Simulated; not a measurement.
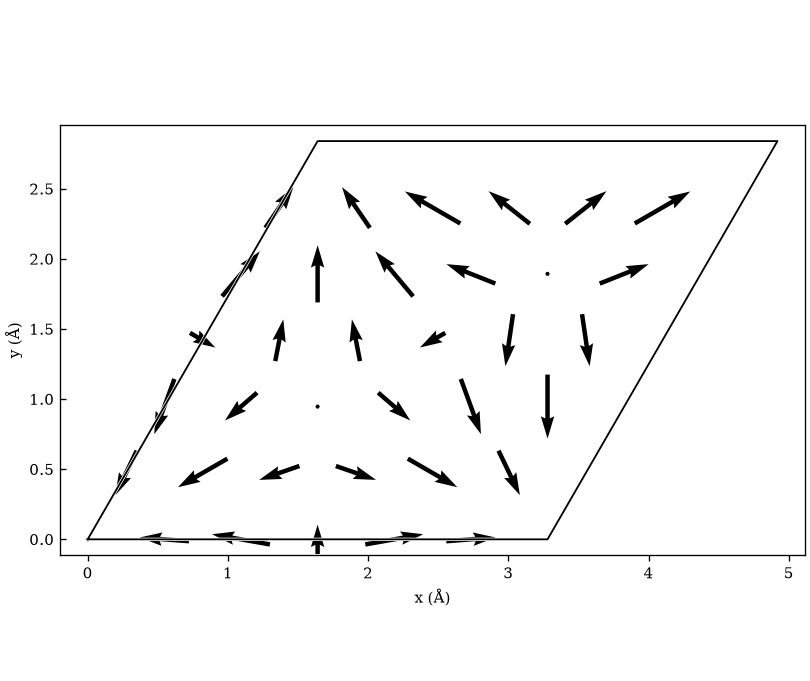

ZnO (P6_3mc, No. 186; 8 atoms in the cell). Gamma surface: rigid slide across a plane, one fault a cell; the plane is (0 0 1) of the conventional cell, and the faces at the cut hold Zn and O. Places are given modulo a cell vector. The map is drawn in real space over the plane of the slide. Nothing is relaxed (rigid halves, spacing across the cut fixed). The scan uses a 6 × 6 grid; 10 points were computed and 26 follow by symmetry. These are results of DFT PBE, scalar-relativistic, plane waves, PAW, not measurements. Settings: cutoff 520 eV, k-mesh 9×9×3 in the order of the run's cell vectors, gaussian smearing 0.05 eV, no spin polarisation.

In the figure: arrows along the force (downhill), their lengths compressed, the outline of one cell of the plane.

**The arrows alone are given. Where is the energy lowest?**

The arrows converge at (0/6, 0/6) of the cell vectors (read from the interpolated surface).

The energy map of the same scan:

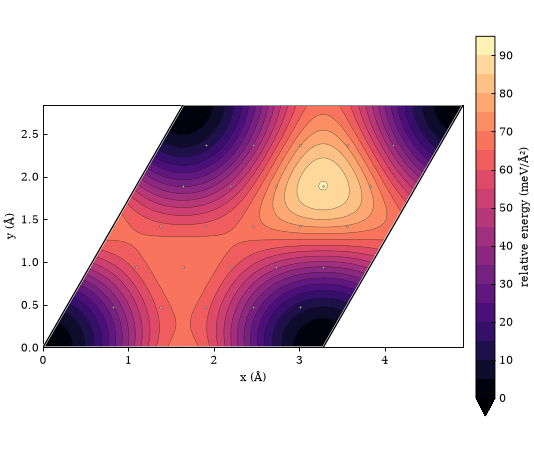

Energies are in meV/Å², from the lowest grid point; between grid points the surface is interpolated.

PAW datasets: the set soft_1.

Timing: the run behind this (8 atoms in its input) took 12 min of wall time on 2 threads of Arm Neoverse N1. Command: `dft run input.yaml --threads 2 --pin off --max-ram 4096MiB --backend cpu --events-out ev --progress --plain --runs-dir out`. The host was shared with other jobs. The program was a development build.
